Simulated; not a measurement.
Run report: MgAl16In7N24, single-point calculation (part 2 of 2)

Continued. System: MgAl16In7N24 (defect cell, 48 atoms in the cell). Method: DFT PBE, scalar-relativistic, plane waves, PAW, spin-polarised; cutoff 420 eV, 2×2×2 k-mesh, Gaussian smearing of 0.05 eV, collinear spins. The structure derives from a Materials Project entry.

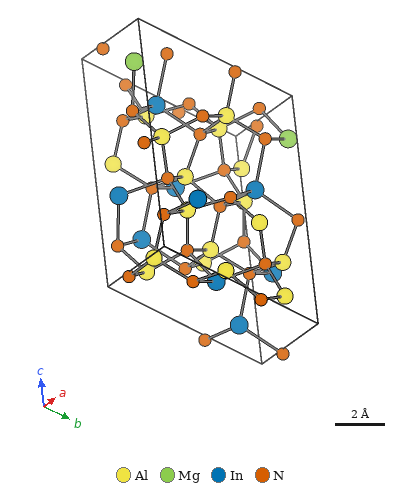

*The structure (ball-and-stick view of the cell of the calculation, seen at an oblique angle). An atom can appear more than once, as a periodic image.*

## The program's output, continued
```
--- Forces (eV/Å), atoms counted from 1 ---
  atom   1  Al    -0.01013089     0.00068756     0.00070598
  atom   2  Al     0.00904090     0.00434890     0.00161117
  atom   3  Al    -0.00105836    -0.00430757     0.00337095
  atom   4  Al     0.00016726    -0.00064604     0.00473503
  atom   5  Al    -0.00757159     0.00802491     0.00321909
  atom   6  Al     0.00766568     0.00243172     0.00125546
  atom   7  Al     0.00112048    -0.00283335     0.00173874
  atom   8  Al     0.00099810    -0.00429358     0.00221374
  atom   9  Al     0.00141596    -0.00091630    -0.01044771
  atom  10  Al    -0.00108355     0.00538863     0.00608119
  atom  11  Al     0.00292413    -0.00271757    -0.00034669
  atom  12  Al    -0.00216495    -0.00338884     0.00720821
  atom  13  Al     0.00068990     0.00247141    -0.01092733
  atom  14  Al     0.00292289     0.00294788     0.00065587
  atom  15  Al    -0.00395134    -0.00638662    -0.00097242
  atom  16  Al    -0.00072400    -0.00110708     0.00253498
  atom  17  Mg    -0.00005524    -0.00186341     0.00084094
  atom  18  In     0.00168099    -0.00296106    -0.00264656
  atom  19  In    -0.00146160     0.00239377     0.00409793
  atom  20  In    -0.00039993     0.00020589     0.00131667
  atom  21  In    -0.00044983     0.00574647     0.00750290
  atom  22  In     0.00177312    -0.00841035     0.00144880
  atom  23  In    -0.00217626     0.00619573    -0.01013047
  atom  24  In     0.00200693     0.00145318    -0.00321709
  atom  25  N     -0.00047352     0.00133306     0.00091384
  atom  26  N      0.00676251    -0.00282077     0.00140170
  atom  27  N     -0.00392334    -0.00732623    -0.00203513
  atom  28  N     -0.00440186     0.00166435     0.00067077
  atom  29  N     -0.00053969     0.00277131     0.00293387
  atom  30  N      0.00247984    -0.00968163    -0.00416251
  atom  31  N     -0.00546730    -0.00166803     0.00323607
  atom  32  N      0.00399590     0.00371855    -0.00147159
  atom  33  N      0.00623421    -0.00314671     0.00395523
  atom  34  N     -0.00227753     0.00409847    -0.00438655
  atom  35  N      0.00167205     0.00346971     0.00363764
  atom  36  N     -0.00176201    -0.00463019     0.00096632
  atom  37  N      0.00127573     0.00030738    -0.00681061
  atom  38  N     -0.00662560    -0.00362200     0.00247954
  atom  39  N      0.00236614    -0.00294787     0.00049803
  atom  40  N     -0.00150812     0.00411352     0.00014077
  atom  41  N     -0.00117285     0.01120921    -0.01071043
  atom  42  N     -0.00048196     0.00249996    -0.00457181
  atom  43  N     -0.00034592    -0.00200876     0.01051443
  atom  44  N     -0.00027852     0.00106571    -0.00167109
  atom  45  N      0.00306684    -0.00446843     0.00436934
  atom  46  N     -0.00074204    -0.00288258     0.00052061
  atom  47  N      0.00100424     0.00293777    -0.00471307
  atom  48  N     -0.00002528     0.00354023    -0.00753763
  max |Σ_I F_I| component: 1.71e-5 eV/Å
--- Band table (eV; the first three rows and the last of 16) ---
  k-point 0 ↑: bands = ["-64.9602", "-31.7393", "-31.7111", "-31.7068", "-6.8670", "-6.3973", "-6.3674", "-6.2469", "-6.1331", "-6.1272", "-6.1222", "-6.1199", "-6.0878", "-6.0460", "-5.9681", "-5.9478", "-5.8665", "-5.8000", "-5.7486", "-5.7375", "-5.7036", "-5.6308", "-5.5416", "-5.4385", "-5.3707", "-5.2414", "-4.9605", "-4.9426", "-4.9332", "-4.8970", "-4.8880", "-4.8853", "-4.8822", "-4.8795", "-4.8599", "-4.8297", "-4.8238", "-4.8084", "-4.8038", "-4.7952", "-4.7525", "-4.7233", "-4.6920", "-4.6185", "-4.5422", "-4.4864", "-4.4246", "-4.3014", "-4.2804", "-4.2505", "-4.1930", "-3.9381", "-3.9330", "-3.8866", "-3.8121", "-3.8042", "-3.7892", "-3.7602", "-3.7574", "-3.5571", "-3.4754", "-3.4429", "-3.2547", "2.2834", "2.5333", "2.6147", "2.8540", "3.0102", "3.0284", "3.0468", "3.1182", "3.3168", "3.3805", "3.5189", "3.6392", "3.6469", "3.7592", "3.7642", "3.8210", "3.9072", "3.9074", "3.9276", "4.1368", "4.1603", "4.4742", "4.8297", "4.8581", "4.8843", "4.8955", "5.1199", "5.3223", "5.4301", "5.4743", "5.5982", "5.6601", "5.7700", "5.7801", "5.7862", "5.8024", "5.8591", "5.9325", "6.0734", "6.1248", "6.1522", "6.1898", "6.2359", "6.2691", "6.2867", "6.3911", "6.4362", "6.4403", "6.5038", "6.7400", "6.7870", "6.7880", "6.8111", "6.9754", "7.0428", "7.1203", "7.1420", "7.1527", "7.2160", "7.3022", "7.3045", "7.3240", "7.3526", "7.3669", "7.3883", "7.4582", "7.4817", "7.5737", "7.5966", "7.8500", "7.8578", "7.9288", "10.3187", "12.0318", "12.1920", "12.5441", "12.7031", "12.7988", "12.9651", "13.2189", "13.3536", "13.3615", "13.4139", "13.5131", "13.5722", "13.6228", "13.7022", "13.8223", "13.9837", "14.0565"]
  k-point 1 ↑: bands = ["-64.9602", "-31.7393", "-31.7111", "-31.7068", "-6.7400", "-6.6489", "-6.2569", "-6.2281", "-6.1903", "-6.1847", "-6.1270", "-6.1187", "-6.0432", "-5.9796", "-5.9569", "-5.9410", "-5.9063", "-5.8394", "-5.7801", "-5.6989", "-5.6869", "-5.5731", "-5.5307", "-5.4907", "-5.4042", "-5.2522", "-4.9525", "-4.9297", "-4.9251", "-4.9151", "-4.9021", "-4.8912", "-4.8792", "-4.8751", "-4.8561", "-4.8343", "-4.8243", "-4.8101", "-4.7991", "-4.7753", "-4.7509", "-4.6987", "-4.6857", "-4.6135", "-4.5469", "-4.3705", "-4.3517", "-4.2859", "-4.2268", "-4.2258", "-4.0806", "-4.0365", "-4.0057", "-3.9688", "-3.8794", "-3.8686", "-3.7568", "-3.7250", "-3.6876", "-3.6752", "-3.6568", "-3.3085", "-3.2548", "2.5632", "2.6544", "2.7822", "2.8891", "2.9932", "3.0014", "3.0503", "3.1381", "3.3259", "3.4017", "3.5018", "3.5036", "3.5618", "3.5660", "3.7332", "3.7804", "3.8148", "3.8302", "3.8453", "4.1574", "4.1931", "4.3304", "4.4113", "4.4130", "5.0083", "5.0226", "5.0839", "5.3356", "5.4562", "5.4906", "5.6146", "5.6433", "5.7611", "5.8107", "5.9279", "5.9886", "6.2173", "6.2612", "6.2803", "6.3372", "6.3547", "6.3864", "6.4306", "6.4389", "6.4469", "6.4750", "6.4873", "6.5758", "6.6507", "6.7064", "6.7107", "6.7350", "6.7521", "6.8638", "6.9381", "6.9546", "6.9910", "7.0098", "7.0346", "7.0935", "7.0994", "7.1485", "7.1679", "7.2378", "7.2784", "7.4202", "7.5402", "7.5823", "7.7002", "7.7318", "7.7705", "7.7941", "11.1817", "11.3489", "12.3955", "12.5822", "12.6339", "12.7165", "12.9039", "13.2318", "13.3113", "13.3757", "13.5779", "13.6606", "13.6623", "13.7077", "13.7963", "13.8597", "13.8996", "13.9833"]
  k-point 2 ↑: bands = ["-64.9602", "-31.7393", "-31.7111", "-31.7068", "-6.5638", "-6.5498", "-6.4394", "-6.2744", "-6.2405", "-6.2203", "-6.1465", "-6.0806", "-6.0534", "-5.9724", "-5.9468", "-5.9145", "-5.8267", "-5.7832", "-5.7277", "-5.7181", "-5.6610", "-5.6409", "-5.6190", "-5.5327", "-5.4109", "-5.3482", "-4.9864", "-4.9376", "-4.9260", "-4.9170", "-4.9080", "-4.9010", "-4.8905", "-4.8702", "-4.8510", "-4.8458", "-4.8263", "-4.8062", "-4.8011", "-4.7840", "-4.7776", "-4.7512", "-4.7402", "-4.6043", "-4.5308", "-4.4930", "-4.3551", "-4.2583", "-4.2456", "-4.1954", "-4.0996", "-4.0553", "-3.9468", "-3.9133", "-3.8535", "-3.8345", "-3.7848", "-3.6641", "-3.5934", "-3.5617", "-3.4812", "-3.4058", "-3.2466", "2.5228", "2.6147", "2.7707", "2.7931", "2.8783", "3.0463", "3.0726", "3.1829", "3.2703", "3.3114", "3.4186", "3.4373", "3.4922", "3.5128", "3.5829", "3.6247", "3.6898", "4.1548", "4.2040", "4.2672", "4.5672", "4.5833", "4.6485", "4.7380", "4.8698", "4.9357", "5.1082", "5.1836", "5.3990", "5.5737", "5.5862", "5.7677", "5.8559", "5.8981", "5.9675", "5.9807", "6.0712", "6.0912", "6.1350", "6.1517", "6.1759", "6.2237", "6.2368", "6.2719", "6.2906", "6.3227", "6.4357", "6.4641", "6.5521", "6.5655", "6.5818", "6.6917", "6.7038", "6.9052", "6.9450", "6.9875", "7.0109", "7.0579", "7.0893", "7.1930", "7.2266", "7.2855", "7.3185", "7.3534", "7.3802", "7.4232", "7.4758", "7.5842", "7.5977", "7.6570", "7.6602", "7.7213", "11.7241", "11.8140", "12.3398", "12.5342", "12.5659", "12.6364", "12.7475", "13.3641", "13.5575", "13.6434", "13.7659", "13.7990", "13.8139", "13.9326", "14.0679", "14.2004", "14.3605", "14.4237"]
  k-point 7 ↓: bands = ["-64.9590", "-31.7365", "-31.7102", "-31.7062", "-6.4599", "-6.4197", "-6.3838", "-6.3773", "-6.2966", "-6.1536", "-6.1446", "-6.1152", "-6.0895", "-6.0419", "-5.9042", "-5.8281", "-5.7732", "-5.7666", "-5.7613", "-5.7474", "-5.7170", "-5.6794", "-5.5720", "-5.5188", "-5.3387", "-5.2993", "-4.9606", "-4.9370", "-4.9321", "-4.9053", "-4.8970", "-4.8847", "-4.8828", "-4.8627", "-4.8599", "-4.8482", "-4.8337", "-4.8193", "-4.8052", "-4.7997", "-4.7909", "-4.7697", "-4.7468", "-4.7311", "-4.7036", "-4.5709", "-4.4270", "-4.4244", "-4.2438", "-4.1933", "-3.9299", "-3.9227", "-3.8399", "-3.8122", "-3.8005", "-3.7453", "-3.7229", "-3.6154", "-3.6021", "-3.5388", "-3.5044", "-3.4415", "-3.1658", "2.7587", "2.8303", "2.9155", "2.9278", "2.9607", "2.9946", "3.0178", "3.0501", "3.1400", "3.2309", "3.3756", "3.5572", "3.7030", "3.7675", "3.8974", "3.9069", "3.9864", "4.1258", "4.3864", "4.4237", "4.5153", "4.5170", "4.5644", "4.7766", "4.7926", "4.7977", "4.8228", "4.8883", "4.8964", "4.9195", "4.9624", "5.0629", "5.2965", "5.3783", "5.4619", "5.6732", "5.7574", "5.8307", "5.8549", "5.9469", "6.1343", "6.2493", "6.3699", "6.4453", "6.4462", "6.5331", "6.7352", "6.7615", "6.7862", "6.8186", "6.8995", "6.9779", "7.1051", "7.1197", "7.1408", "7.1735", "7.2429", "7.3598", "7.3752", "7.3854", "7.3932", "7.4537", "7.4702", "7.4720", "7.5252", "7.5305", "7.5684", "7.6107", "7.6922", "7.7349", "7.8250", "7.8814", "12.0329", "12.0417", "12.1543", "12.3627", "12.5223", "12.8509", "12.9802", "13.3413", "13.3582", "13.4559", "13.5528", "13.5990", "13.9407", "14.0717", "14.2120", "14.3043", "14.3326", "14.4579"]
--- Löwdin populations: 48 sites ---
  site symbol       q [e]    m [muB]
     0     Al      1.9508    -0.0009
     1     Al      1.9537    -0.0017
     2     Al      1.9538    -0.0011
     3     Al      1.9337    -0.0009
     4     Al      1.9537    -0.0017
     5     Al      1.9508    -0.0009
     6     Al      1.9337    -0.0009
     7     Al      1.9537    -0.0011
     8     Al      1.9538    -0.0026
     9     Al      1.9334    -0.0006
    10     Al      1.9318    -0.0005
    11     Al      1.9578    -0.0013
    12     Al      1.9538    -0.0026
    13     Al      1.9333    -0.0006
    14     Al      1.9317    -0.0005
    15     Al      1.9578    -0.0013
    16     Mg      8.3945    -0.0018
    17     In     12.0573    -0.0013
    18     In     12.0575    -0.0003
    19     In     12.0554     0.0001
    20     In     12.0865    -0.0010
    21     In     12.0607    -0.0005
    22     In     12.0843    -0.0027
    23     In     12.0567    -0.0004
    24      N      5.9760     0.0069
    25      N      5.9773     0.0053
    26      N      5.9745     0.0084
    27      N      5.9729     0.0081
    28      N      5.9760     0.0069
    29      N      5.9745     0.0084
    30      N      5.9772     0.0053
    31      N      5.9730     0.0081
    32      N      5.9717     0.0159
    33      N      6.1193     0.0335
    34      N      5.9736     0.0063
    35      N      5.9760     0.0039
    36      N      6.1193     0.0334
    37      N      5.9716     0.0160
    38      N      5.9761     0.0039
    39      N      5.9737     0.0063
    40      N      5.9354     0.0138
    41      N      5.9297     0.0084
    42      N      6.0376     0.0915
    43      N      5.9319     0.0045
    44      N      6.0727     0.0221
    45      N      5.9256     0.0106
    46      N      5.9306     0.0061
    47      N      5.9233     0.0251
  spilling = 0.005355 (of n_electrons = 269.000000)
--- Band densities, each state counted as filled ---
  window                                       electrons  max residual (eV)  cut levels
  e_range: [-0.25, 0.25]             4.125000 + 5.125000             2.2e-4           0
  e_range: [-1.2, 0]               23.250000 + 23.125000             7.1e-6           0
  e_range: [0, 1.2]                  0.375000 + 0.500000             2.2e-4           0
```

## Results in brief

- outcome: converged
- electrons treated: 269
- free energy: −58966.2916 eV
- Fermi energy: 7.846 eV
- gap on the k-point mesh: none (metallic)
- net moment of the cell: 0.33 μB
- integrated absolute moment: 0.37 μB
- largest force (length of the vector): 0.016 eV/Å
- wall time: 16 s (CPU time 60 s)
- peak memory: 2.8 GiB

## Remarks

Notes on the run: no lower state was ruled out.

Hardware used: 4 threads of Intel Xeon 6975P-C (Granite Rapids). The host was shared, and the program was a development build.
